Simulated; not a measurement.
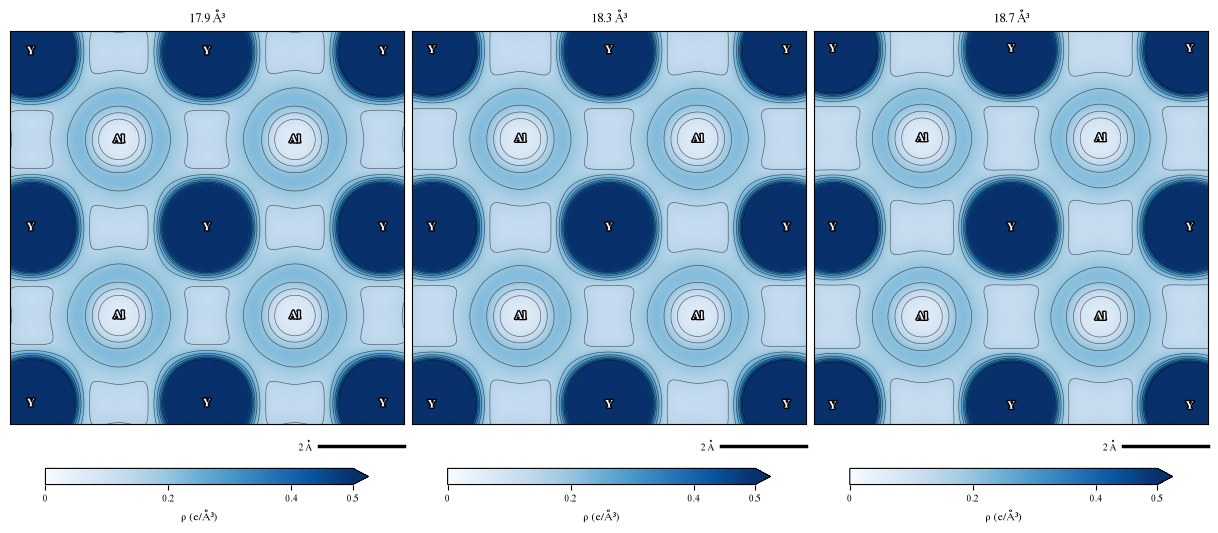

YAl3. The valence pseudo-density of cells scaled evenly to different volumes (given per atom above each panel), on the (010) plane of each (indices in the axes of the cell below), at one length scale and on one colour scale.

A structure from a database of computed crystals, not necessarily the ambient phase.

Computed with Kohn-Sham DFT of a periodic cell, PBE, built-in PAW.

Core electrons are frozen (PAW), and the valence fields are smoothed inside the atomic spheres.

The largest cell:

```
CELL_PARAMETERS angstrom
4.29583 0.00000 0.00000
0.00000 4.29583 0.00000
0.00000 0.00000 4.29583
ATOMIC_POSITIONS crystal
Y 0.00000 0.00000 0.00000
Al 0.50000 0.00000 0.50000
Al 0.50000 0.50000 0.00000
Al 0.00000 0.50000 0.50000
```

| volume (Å³/atom) | Y–Al contact in the plane (Å) | ρ at its midpoint (e/Å³) | pressure (GPa) | 
| --- | --- | --- | --- |
| 17.91 | 2.937 | 0.184 | 6.6 | 
| 18.29 | 2.958 | 0.179 | 4.6 | 
| 18.68 | 2.978 | 0.174 | 2.7 | 
| 19.06 | 2.998 | ? | ? | 
| 19.82 | 3.038 | 0.161 | −1.6 | 

What values belong in the row with question marks?

Over the known rows ln ρ falls by 1.32 per Å of Y–Al distance (a least-squares line), which gives 0.170 e/Å³ at 2.998 Å; the calculation gives 0.170 e/Å³. For the pressure, a straight line in volume between the neighbouring rows gives 1.3 GPa; the calculation gives 1.1.

Timing: 5 timed runs behind this (PBE single point; inputs of 4 atoms) took 1 to 1.1 s of wall time each (median 1.1 s), on 2 threads of Arm Neoverse V1. Launch command: `dft run input.yaml --threads 2 --pin off --max-ram 5120MiB --backend cpu --events-out ev --progress --plain --runs-dir out`. The hosts were shared with other jobs. The program was a development build.
